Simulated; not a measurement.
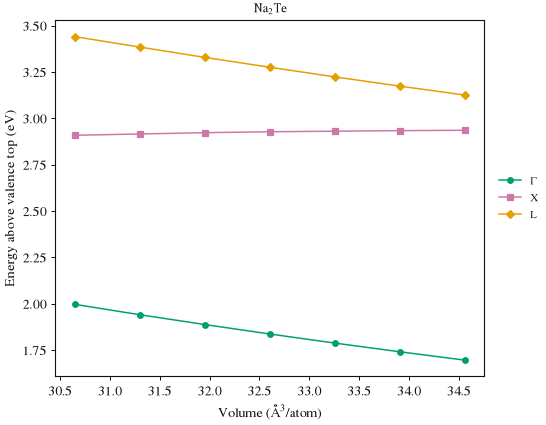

Lowest conduction level at each named k point, counted from the valence-band top at Γ.

System: antifluorite-type Na$_{2}$Te, space group Fm-3m (No. 225), 3 atoms in the primitive cell. The cell is scaled uniformly. Computed with an electronic-structure code: LDA, all-electron LAPW, no spin polarisation, no spin-orbit coupling, 6×6×6 k mesh, Fermi-Dirac smearing of 0.05 eV.

**How does each level move from 30.65 Å³/atom to 34.56 Å³/atom?**

Γ falls by 0.30 eV, X stays within 0.03 eV and L falls by 0.32 eV.

**Which of these conduction levels is lowest, and does that change?**

The lowest is the one at Γ, over the whole range, so among these points the gap stays direct.

**What are the deformation potentials dE/d ln V?**

Straight lines against ln V have slopes of −2.5 eV at Γ, +0.2 eV at X and −2.6 eV at L.

The values:
```csv
volume,Γ (eV),X (eV),L (eV),pressure (GPa)
30.65 Å³/atom,2.00,2.91,3.44,−0.5
31.30 Å³/atom,1.94,2.92,3.38,−0.9
31.95 Å³/atom,1.89,2.92,3.33,−1.3
32.60 Å³/atom,1.84,2.93,3.27,−1.6
33.26 Å³/atom,1.79,2.93,3.22,−1.9
33.91 Å³/atom,1.74,2.93,3.17,−2.2
34.56 Å³/atom,1.70,2.93,3.12,−2.4
```

Spin-orbit coupling is left out, which matters for Te. LDA, GGA and most meta-GGA functionals understate gaps.

Wall times with 3 atoms in the input: LDA single point (6 runs), 2.7 to 3.5 s each on 2 threads of Intel Xeon Platinum 8259CL (Skylake/Cascade Lake); LDA band structure, 4.2 s on 2 threads of Arm Neoverse V1. The times give a sense of scale, and aren't a controlled comparison. The hosts were shared with other jobs. The program was a development build.
